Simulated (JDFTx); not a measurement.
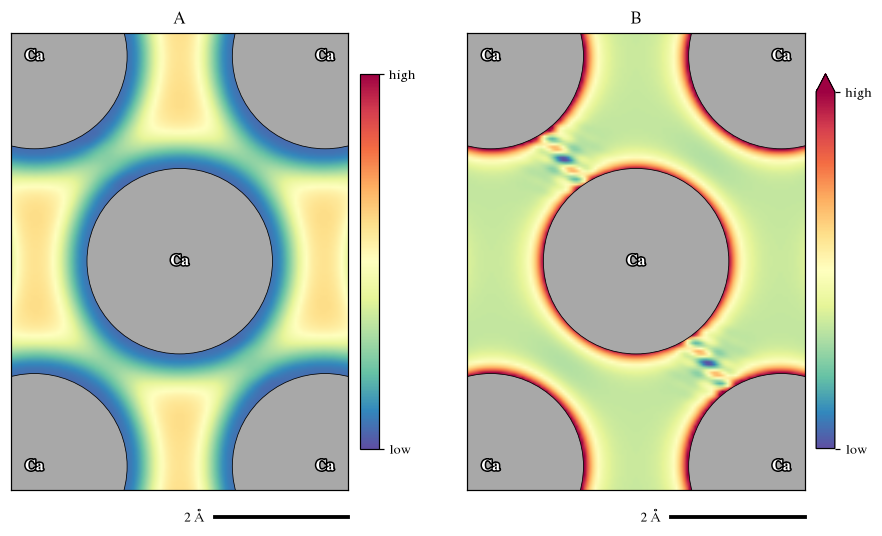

Ca: 2 fields on the (101̄) plane of the conventional cell, with unlabelled colour scales. Grey discs cover the atomic cores.

Space group I4/mmm; a cell that goes back to a database of computed crystals (as listed there, or changed since), not necessarily the ambient phase.

All numbers below come from Kohn-Sham DFT of a periodic cell, PBE, PseudoDojo-SR-PBE-0.5-standard in JDFTx.

The panels show electron localisation function and valence pseudo-density in some order. Assign them.

Panel A: electron localisation function. Panel B: valence pseudo-density. From the grid: Ca–Ca (3.76 Å): the density is about 0.05 e/Å³ at the midpoint; the ELF is about 0.25 at the midpoint: no shared electron pair shows on this line.

Time and hardware: the PBE equation of state behind this took 90 s on one thread of Arm Neoverse V2. Command: `jdftx -c 1 -i Ca.in -o Ca.out`. The host was shared with other jobs, which can slow a run.
